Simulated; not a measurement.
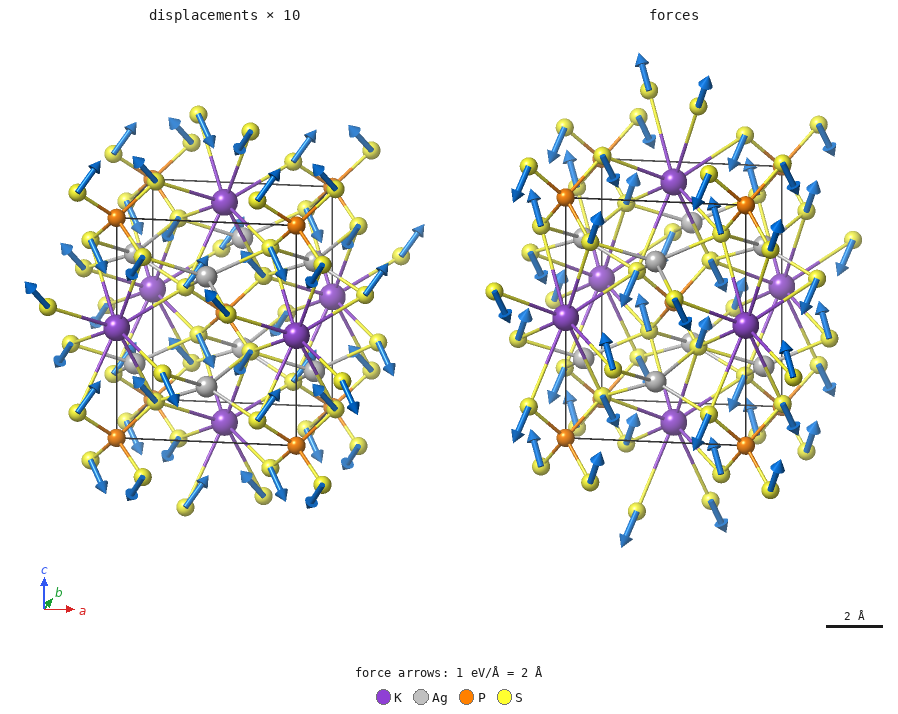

Left: solid KAg2PS4 (set up in I-42m) in its unrelaxed database cell, with blue arrows for the displacements applied to it (without the part that the change of the cell carries along). Right: the displaced structure with the computed forces. Besides, the cell is strained by +9.2 % along c and +0.2 % across it (volume +9.7 %). A ball-and-stick model of the conventional cell (2 times the calculation's cell), seen slightly off an axis. Lengths and directions refer to the drawn axes.

All numbers below come from DFT PBE, scalar-relativistic, plane waves, PAW. Settings: plane-wave cutoff 420 eV; k-point mesh 6 × 6 × 6; occupations gaussian; smearing width 0.02 eV; no spin polarisation.

### Where do the forces point?

The S atoms are displaced by 0.15 Å relative to the cell. No relaxation follows. The energy rises by 34.3 meV per atom. The pressure goes from 1.7 to −1.5 GPa. The principal stresses (compression positive) are −3.4 GPa along c and −0.6 GPa across it. The largest forces, 0.73 eV/Å, act on 4 S atoms of the calculation's cell. The forces mostly point back along the displacements (cosine −0.97). The gap on the k-mesh: 1.11 eV before, 0.87 eV after. Among the bonded contacts that change: K–S 3.206 → 3.387 Å, K–S 3.401 → 3.497 Å, P–S 2.052 → 2.102 Å, Ag–S 2.598 → 2.622 Å. The space group stays I-42m (No. 121).

Time and hardware: two timed runs behind this (PBE single point; inputs of 8 atoms) took 21 s of wall time each, on one thread of Intel Xeon Platinum 8488C (Sapphire Rapids). Launch command: `dft run input.yaml --threads 1 --pin off --max-ram 2560MiB --backend cpu --events-out ev --progress --plain --runs-dir out`. The hosts were shared, so the times are rough. The program was a development build.
